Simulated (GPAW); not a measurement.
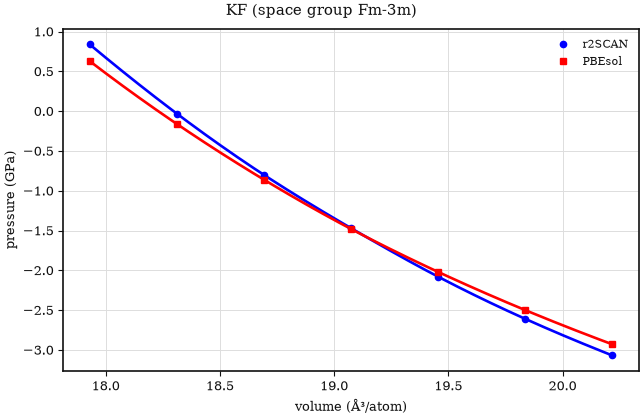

Plotted: pressure against volume, with one curve for each functional, for KF (space group Fm-3m).

Method: PAW DFT in plane waves, on a grid or in atomic orbitals, no spin polarisation; energies at scaled volumes of the given cell, shape and fractions fixed, counted from the fit's minimum, third-order Birch-Murnaghan fit (GPAW 26.7.0). All runs: no spin polarisation.

- k mesh: 9×9×9
- occupations: Fermi–Dirac
- smearing width: 0.05 eV
- wave cutoff: 800 eV

Settings that differ: r2SCAN: potentials GPAW-PAW-data-sets-(gpaw-data-1.2.1); PBEsol: potentials PAW-data-sets-made-by gpaw-setup-for-the-functional.

### Order the curves by fitted equilibrium volume, smallest first.

PBEsol 18.702, r2SCAN 18.815 Å³/atom.

### Order the curves by fitted bulk modulus, smallest first.

PBEsol 32.8, r2SCAN 35.3 GPa.

### For r2SCAN: what does the pressure do across the range?

It falls from 0.84 GPa at volume 17.93 Å³/atom to −3.07 GPa at 20.22 Å³/atom, and changes sign near 18.30 Å³/atom.

Keep in mind: the fit and the printed pressures may not fully agree, or the minimum may lie near the end of the range (r2SCAN).

Wall time of the runs with 2 atoms in the input: PBEsol equation of state, 1.8 min; r2SCAN equation of state, 6.6 min. They ran on one thread of Arm Neoverse V2. This isn't a like-for-like benchmark. The hosts were shared with other jobs.
